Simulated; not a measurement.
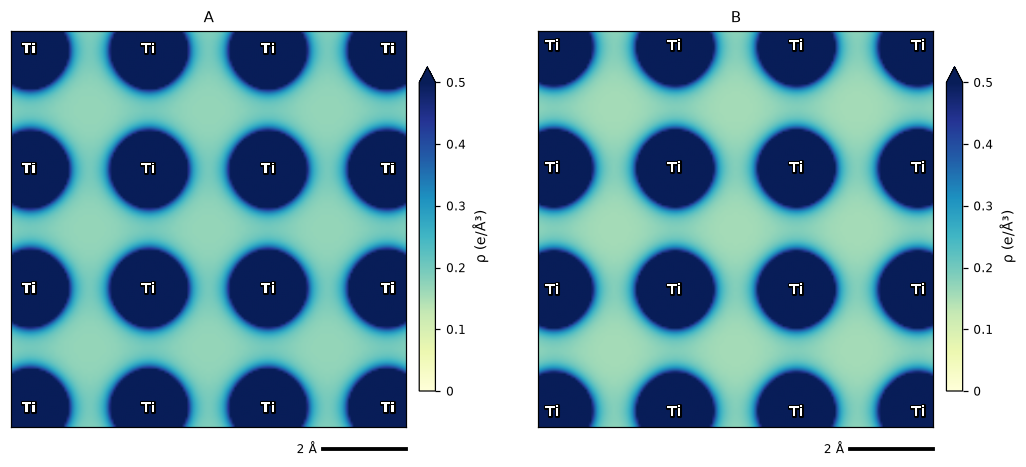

Ti. The valence electron density of two cells that differ in size, on the (110) plane of each (indices in the axes of the calculation cell), at one length scale and on one colour scale; one has 16.7 and the other 17.7 Å³ an atom.

These are results of DFT, LDA, PAW with the program's default frozen-core files, scalar-relativistic, not measurements.

Core electrons are frozen (PAW), and the valence fields are smoothed inside the atomic spheres.

Which panel shows the smaller cell, and what does the compression change?

Panel A is the smaller cell, by 6 % in volume. From the larger cell to the smaller, the shortest Ti–Ti contact goes from 2.93 to 2.87 Å, and the density at its midpoint from 0.18 to 0.2 e/Å³; the pressure goes from −10 to −4.8 GPa.

Of two timed runs behind this, the shorter needed 2.3 s of wall time and the longer 4.5 s, on one thread of Arm Neoverse V2. The hosts were shared, and the program was a development build.
